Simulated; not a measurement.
# NaYSe2: single points about a listed cell

Aim: see how energy, forces, stress and gap of NaYSe2 answer to further strains and shifts, swapped elements, distortions that keep the symmetry. Nothing is relaxed unless a step says so.

Method: DFT PBE, scalar-relativistic, plane waves, PAW.

### Step 1. Starting point

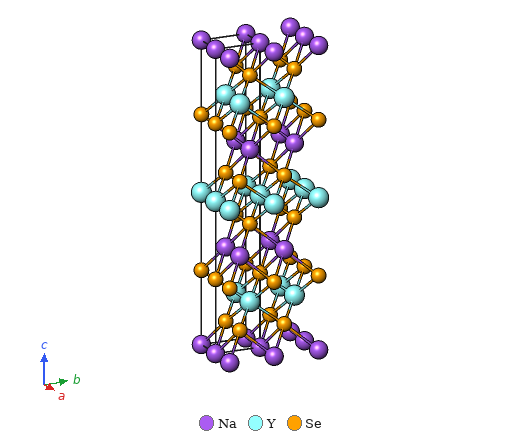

The starting structure, seen slightly off an axis (sodium purple, yttrium teal, selenium orange). 2×2×1 cells are drawn. Atoms on the faces are drawn again on the opposite ones. The cell drawn here is the conventional one.

Structure file:

```cif
data_structure
_symmetry_space_group_name_H-M 'P 1'
_symmetry_Int_Tables_number 1
_cell_length_a 7.3202
_cell_length_b 7.3202
_cell_length_c 7.3202
_cell_angle_alpha 32.720
_cell_angle_beta 32.720
_cell_angle_gamma 32.720
_cell_volume 101.94
loop_
_atom_site_label
_atom_site_type_symbol
_atom_site_fract_x
_atom_site_fract_y
_atom_site_fract_z
_atom_site_occupancy
Na1 Na 0.00000 0.00000 0.00000 1
Y1 Y 0.50000 0.50000 0.50000 1
Se1 Se 0.75596 0.75596 0.75596 1
Se2 Se 0.24404 0.24404 0.24404 1
```

The structure comes from the Materials Project (structure only).

### Step 2. A change within the space group

Against the listed cell: strain xx, yy, zz, yz, xz, xy = +0.6, +0.6, +9.6, +0.0, +0.0, +0.0 %; atoms moved by 0.03 Å root mean square, at most 0.04 Å.

The input, input.yaml:

```yaml
crystal:
  lattice:
    - [2.0748058537, 1.1978897182, 7.5886247097]
    - [-2.0748058537, 1.1978897182, 7.5886247097]
    - [0.0, -2.3957794363, 7.5886247097]
  atoms:
    - { symbol: Na, position: [0.0, 0.0, 0.0] }
    - { symbol: "Y", position: [0.5, 0.5, 0.5] }
    - { symbol: Se, position: [0.7580034037, 0.7580034037, 0.7580034037] }
    - { symbol: Se, position: [0.2419965963, 0.2419965963, 0.2419965963] }
basis:
  ecutwfc: 420
kpoints:
  mp_grid: { grid: [9, 9, 9] }
hamiltonian:
  xc: pbe
scf:
  occupations: { method: gaussian, width: 0.02 }
output:
  forces: true
  stress: true
  eigenvalues: true
```

Started as:

```
dft run input.yaml --threads 1 --pin off --max-ram 1331MiB --backend cpu --events-out ev --progress --plain --runs-dir out
```

Standard output, cut to the lines that bear on the results:

```text
Warning: RAYON_NUM_THREADS=1 ignored (pool sized by the plan → 1); use --threads N
[...]
Pseudopotentials: kind: paw
Pseudopotential: Na, paw, valence charge 9, recommended cutoff 420 eV (normal), Na.paw
Pseudopotential: Y, paw, valence charge 11, recommended cutoff 420 eV (normal), Y.paw
Pseudopotential: Se, paw, valence charge 16, recommended cutoff 420 eV (normal), Se.paw
Functional definition: PBE
[...]
Crystal: 4 atoms, lattice volume = 113.164 Å³
Basis set: ecut = 420 eV, 2203 PW (Γ), FFT grids on a1−a3, a2−a3, a3, exchange–correlation on 60×60×108 points (8 copies of the dense FFT grid, shifted against one another)
Bands: 32, of which v1, the nominal top of the filled ones, is band 26 counted from 1 (25 counted from 0)
Symmetry: 12 space group operations
Space group: R-3m (ITA 166), of the structure as read, at distance tolerance 4.8e-5 Å
k-points: 85 of 729
[...]
SCF iter   1: F=—  HF=-16280.007382 eV  |F-HF|=—  |Δ(HF+E_count)|=         —  Δρ=5.66e-4  dr2=6.53e-4  ethr=1.77e-3  ⟨swp⟩=6.1  Hψ=10693  notcnv=0
[...]
SCF iter   6: F=-16280.007302 eV  HF=-16280.007302 eV  |F-HF|=1.97e-8  |Δ(HF+E_count)|=   7.25e-8  Δρ=4.71e-6  dr2=2.34e-8  ethr=1.92e-10  ⟨swp⟩=6.0  Hψ=10927  notcnv=0
[...]
SCF converged after 6 iterations
Free energy (F): -16280.007302 eV
[...]
E sigma→0 (E₀):  -16280.007302 eV
Fermi energy:    6.672565 eV
[...]
--- Forces (eV/Å), atoms counted from 1 ---
  atom   1  Na    -0.00000000     0.00000000     0.00000000
  atom   2  Y      0.00000000     0.00000000    -0.00000000
  atom   3  Se    -0.00000000     0.00000000     0.42447101
  atom   4  Se     0.00000000    -0.00000000    -0.42447101
[...]
--- Stress (GPa, compression-positive) ---
       -1.973181       0.000000      -0.000000
        0.000000      -1.973181      -0.000000
       -0.000000      -0.000000      -5.390853
  P = ⅓ Tr σ = -3.1124 GPa (-31.124 kbar)
--- Band table (eV; the first three rows and the last of 85) ---
[...]
```

It took 16 s on 1 thread of an Arm CPU, shared host; peak memory 0.51 GiB.

### Step 3. A change within the space group

The change: strain xx, yy, zz, yz, xz, xy = +4.8, +4.8, -1.2, +0.0, +0.0, +0.0 %; atoms moved by 0.25 Å root mean square, at most 0.35 Å.

The input, input.yaml:

```yaml
crystal:
  lattice:
    - [2.1605585025, 1.2473990331, 6.8381934287]
    - [-2.1605585025, 1.2473990331, 6.8381934287]
    - [0.0, -2.4947980661, 6.8381934287]
  atoms:
    - { symbol: Na, position: [0.0, 0.0, 0.0] }
    - { symbol: "Y", position: [0.5, 0.5, 0.5] }
    - { symbol: Se, position: [0.7729855778, 0.7729855778, 0.7729855778] }
    - { symbol: Se, position: [0.2270144222, 0.2270144222, 0.2270144222] }
basis:
  ecutwfc: 420
kpoints:
  mp_grid: { grid: [9, 9, 9] }
hamiltonian:
  xc: pbe
scf:
  occupations: { method: gaussian, width: 0.02 }
output:
  forces: true
  stress: true
  eigenvalues: true
  populations: true
```

Started as:

```
dft run input.yaml --threads 1 --pin off --max-ram 1331MiB --backend cpu --events-out ev --progress --plain --runs-dir out
```

Standard output, cut to the lines that bear on the results:

```text
Warning: RAYON_NUM_THREADS=1 ignored (pool sized by the plan → 1); use --threads N
[...]
[... 5 set-up lines as earlier in the session ...]
[...]
Crystal: 4 atoms, lattice volume = 110.577 Å³
Basis set: ecut = 420 eV, 2153 PW (Γ), FFT grids on a1−a3, a2−a3, a3, exchange–correlation on 60×60×100 points (8 copies of the dense FFT grid, shifted against one another)
Bands: 32, of which v1, the nominal top of the filled ones, is band 26 counted from 1 (25 counted from 0)
[... 2 set-up lines as earlier in the session ...]
k-points: 85 of 729
[...]
SCF iter   6: F=-16279.471867 eV  HF=-16279.471867 eV  |F-HF|=6.22e-8  |Δ(HF+E_count)|=   3.51e-7  Δρ=6.35e-6  dr2=6.65e-8  ethr=1.92e-10  ⟨swp⟩=5.9  Hψ=11376  notcnv=0
[...]
SCF converged after 6 iterations
Free energy (F): -16279.471867 eV
[...]
E sigma→0 (E₀):  -16279.471867 eV
Fermi energy:    7.289078 eV
[...]
--- Forces (eV/Å), atoms counted from 1 ---
  atom   1  Na     0.00000000     0.00000000    -0.00000000
  atom   2  Y      0.00000000     0.00000000    -0.00000000
  atom   3  Se    -0.00000000    -0.00000000    -1.95104937
  atom   4  Se     0.00000000     0.00000000     1.95104937
[...]
--- Stress (GPa, compression-positive) ---
        2.229891       0.000000       0.000000
        0.000000       2.229891       0.000000
        0.000000       0.000000       3.908667
  P = ⅓ Tr σ = 2.7895 GPa (27.895 kbar)
--- Band table (eV; the first three rows and the last of 85) ---
[...]
--- Löwdin populations: 4 sites ---
  site symbol       q [e]
     0     Na      8.3320
     1      Y     10.3533
     2     Se     16.6051
     3     Se     16.6051
  spilling = 0.002010 (of n_electrons = 52.000000)
```

Run time: 22 s. Hardware: 1 thread of an Arm CPU, shared host; peak memory 0.49 GiB.

Site by site:

```tsv
atom	Löwdin electrons
Na1	8.33
Y2	10.35
Se3	16.61
Se4	16.61
```

### Step 4. Substitution of an element, cell strained: Na → Rb, first probe

Against the listed cell: Rb takes all sites of Na, and lengths are scaled by 1.054 as a first guess of the size; strain xx, yy, zz, yz, xz, xy = -0.9, -0.9, -0.9, +0.0, +0.0, +0.0 %.

The input, input.yaml:

```yaml
crystal:
  lattice:
    - [2.153401159, 1.2432667389, 7.2294940302]
    - [-2.153401159, 1.2432667389, 7.2294940302]
    - [0.0, -2.4865334776, 7.2294940302]
  atoms:
    - { symbol: Rb, position: [0.0, 0.0, 0.0] }
    - { symbol: "Y", position: [0.5, 0.5, 0.5] }
    - { symbol: Se, position: [0.75596038, 0.75596038, 0.75596038] }
    - { symbol: Se, position: [0.24403962, 0.24403962, 0.24403962] }
basis:
  ecutwfc: 420
kpoints:
  mp_grid: { grid: [6, 6, 6] }
hamiltonian:
  xc: pbe
scf:
  occupations: { method: gaussian, width: 0.1 }
output:
  forces: true
  stress: true
  eigenvalues: true
```

Started as:

```
dft run input.yaml --threads 1 --pin off --max-ram 1331MiB --backend cpu --events-out ev --progress --plain --runs-dir out
```

Standard output, cut to the lines that bear on the results:

```text
[...]
SCF converged after 6 iterations
Free energy (F): -18060.633978 eV
[...]
E sigma→0 (E₀):  -18060.633978 eV
Fermi energy:    7.770563 eV
[...]
--- Forces (eV/Å), atoms counted from 1 ---
  atom   1  Rb     0.00000000    -0.00000000     0.00000000
  atom   2  Y      0.00000000    -0.00000000     0.00000000
  atom   3  Se    -0.00000000     0.00000000     1.63901453
  atom   4  Se    -0.00000000    -0.00000000    -1.63901453
[...]
--- Stress (GPa, compression-positive) ---
        0.218708       0.000000       0.000000
        0.000000       0.218708       0.000000
        0.000000       0.000000       3.117199
  P = ⅓ Tr σ = 1.1849 GPa (11.849 kbar)
--- Band table (eV; the first three rows and the last of 32) ---
[...]
```

Wall time 8.3 s (1 thread of an Arm CPU, shared host); peak memory 0.41 GiB.

### Step 5. Substitution of an element, cell strained: Na → Rb

input.yaml, as its differences from that of step 4:

```diff
@@ -13,3 +13,3 @@
 kpoints:
-  mp_grid: { grid: [6, 6, 6] }
+  mp_grid: { grid: [9, 9, 9] }
 hamiltonian:
@@ -17,3 +17,3 @@
 scf:
-  occupations: { method: gaussian, width: 0.1 }
+  occupations: { method: gaussian, width: 0.02 }
 output:
```

Started as:

```
dft run input.yaml --threads 1 --pin off --max-ram 1331MiB --backend cpu --events-out ev --progress --plain --runs-dir out
```

Standard output, cut to the lines that bear on the results:

```text
Warning: RAYON_NUM_THREADS=1 ignored (pool sized by the plan → 1); use --threads N
[...]
[... 1 set-up line as earlier in the session ...]
Pseudopotential: Rb, paw, valence charge 9, recommended cutoff 420 eV (normal), Rb.paw
[... 3 set-up lines as earlier in the session ...]
[...]
Crystal: 4 atoms, lattice volume = 116.131 Å³
Basis set: ecut = 420 eV, 2269 PW (Γ), FFT grids on a1−a3, a2−a3, a3, exchange–correlation on 60×60×108 points (8 copies of the dense FFT grid, shifted against one another)
Bands: 32, of which v1, the nominal top of the filled ones, is band 26 counted from 1 (25 counted from 0)
[... 1 set-up line as earlier in the session ...]
Space group: R-3m (ITA 166), of the structure as read, at distance tolerance 4.9e-5 Å
k-points: 85 of 729
[...]
SCF iter   1: F=—  HF=-18060.636252 eV  |F-HF|=—  |Δ(HF+E_count)|=         —  Δρ=7.12e-4  dr2=9.31e-4  ethr=1.77e-3  ⟨swp⟩=6.4  Hψ=11435  notcnv=0
[...]
SCF iter   6: F=-18060.635156 eV  HF=-18060.635156 eV  |F-HF|=1.00e-8  |Δ(HF+E_count)|=   3.75e-7  Δρ=5.12e-6  dr2=5.20e-8  ethr=1.92e-10  ⟨swp⟩=6.9  Hψ=11903  notcnv=0
[...]
SCF converged after 6 iterations
Free energy (F): -18060.635156 eV
[...]
E sigma→0 (E₀):  -18060.635156 eV
Fermi energy:    7.787579 eV
[...]
--- Forces (eV/Å), atoms counted from 1 ---
  atom   1  Rb    -0.00000000     0.00000000    -0.00000000
  atom   2  Y     -0.00000000     0.00000000     0.00000000
  atom   3  Se     0.00000000     0.00000000     1.63891218
  atom   4  Se     0.00000000    -0.00000000    -1.63891218
[...]
--- Stress (GPa, compression-positive) ---
        0.208285       0.000000       0.000000
        0.000000       0.208285       0.000000
        0.000000       0.000000       3.121717
  P = ⅓ Tr σ = 1.1794 GPa (11.794 kbar)
--- Band table (eV; the first three rows and the last of 85) ---
[...]
```

Wall time 18 s (1 thread of an Arm CPU, shared host); peak memory 0.52 GiB.

### Step 6. All points side by side

```
step                                                case  energy (meV/atom)  pressure (GPa)  largest force (eV/Å)  gap on the mesh (eV)
   2                     a change within the space group               +0.0            -3.1                  0.42                  1.76
   3                     a change within the space group             +133.9             2.8                  1.95                  2.40
   5  substitution of an element, cell strained: Na → Rb                n/a             1.2                  1.64                  1.71
```

Energies are counted from step 2, with the smearing taken to zero. Other atoms or functionals have another zero of energy (n/a). 

What this shows: Among the distorted cells of the listed formula and level the largest force, 1.95 eV/Å, comes in step 3, shared by 2 atoms. Among the distorted cells of the listed formula and level the gap runs from 1.76 eV to 2.40 eV.

The gaps are Kohn-Sham values of a semilocal functional, not quasiparticle or optical gaps. Such gaps usually fall short of the measured ones.
